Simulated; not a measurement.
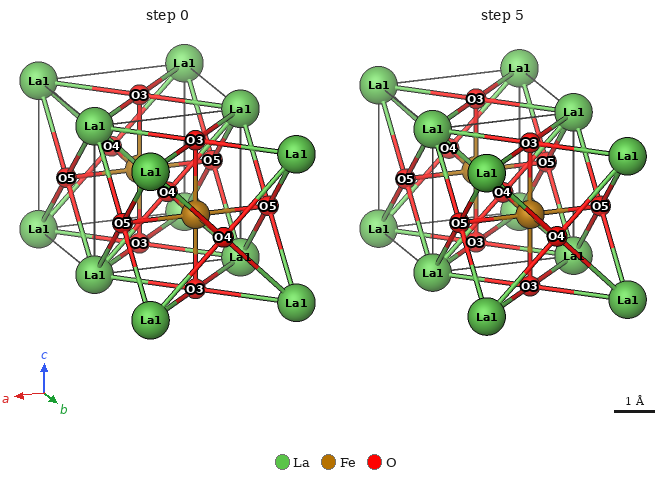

The structure of solid LaFeO$_{3}$ (a generated structure, set up in Pm-3m) (coarse preliminary run) before (left) and after (right) a relaxation, at one scale.

A ball-and-stick model of the cell of the calculation, repeated 1 × 2 × 1 with one cell outlined, seen from a free direction.

The calculation used DFT PBE, scalar-relativistic, plane waves, PAW. (plane-wave cutoff 420 eV; k-point mesh 4 × 4 × 4; occupations gaussian; smearing width 0.1 eV; collinear spin; cell and atoms relaxed; force threshold 0.04 eV/Å; at most 70 steps)

Question: What changed between the two?

Answer: The atoms keep their places relative to the cell (all moves are under 0.005 Å). The volume changes by −10.0 %, with a = b = c 3.985 → 3.848 Å (−3.4 %). Among the contacts that change: Fe–La 3.451 → 3.332 Å, La–O 2.818 → 2.721 Å, Fe–O 1.992 → 1.924 Å. The space group stays Pm-3m (No. 221). After 3 accepted moves (5 points after the start) the energy has fallen by 63.2 meV per atom. All forces vanish by symmetry, so only the cell relaxes. Pressure: −9.69 GPa at the start and −0.35 GPa at the end. The line search rejected the trial step at point 2 of the run. The SCF was repeated once at an unchanged geometry on a basis and grid sized afresh for the cell, which shifted the energy by 2.9 meV per atom at most. The run may lie on a higher electronic state than the lowest, so the end point isn't shown to be the ground-state structure. Cost: 34 s on 1 thread of Arm Neoverse V2, on a shared host, peak memory 0.4 GiB.

Limits of the set-up: the k-point mesh is coarse for a cell with partly filled bands.
